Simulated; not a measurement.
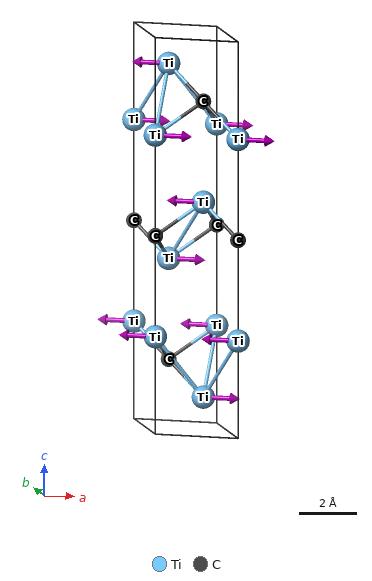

One vibrational mode of a crystal of Ti2C at the zone centre. The purple arrows are the displacements of the atoms (eigenvector over the root of the mass), of arbitrary overall length and sign. Style: ball-and-stick. Shown: the conventional cell (3 times the calculation's cell), slightly off an axis. Lengths and directions refer to the drawn axes.

Method: DFT PBEsol, scalar-relativistic, plane waves, PAW.

Input
```yaml
crystal:
  lattice:
    - [1.5266989112, 0.8814400273, 4.7828928205]
    - [-1.5266989112, 0.8814400273, 4.7828928205]
    - [0.0, -1.7628800547, 4.7828928204]
  atoms:
    - { symbol: Ti, position: [0.2457685063, 0.2457685063, 0.2457685063] }
    - { symbol: Ti, position: [0.7542314937, 0.7542314937, 0.7542314937] }
    - { symbol: C, position: [0.5, 0.5, 0.5] }
basis:
  ecutwfc: 420
kpoints:
  mp_grid: { grid: [18, 18, 18] }
hamiltonian:
  xc: pbesol
scf:
  occupations: { method: fermi_dirac, width: 0.15 }
output:
  eigenvalues: true
phonons:
  method: dfpt
  eigenvectors: true
```

Command:
```bash
dft run input.yaml --threads 1 --pin off --max-ram 3072MiB --backend cpu --events-out ev --progress --plain --runs-dir out
```

The frequencies depend somewhat on the k-mesh and the smearing.

**Describe the mode and give its frequency.**

This is the E_g mode (doubly degenerate; one member of the set is drawn) at 270 cm⁻¹, the lowest optical level, Raman-active by symmetry. The C atoms stay at rest; all motion is along a; atoms of one kind move against one another, with no net shift of their sublattice.
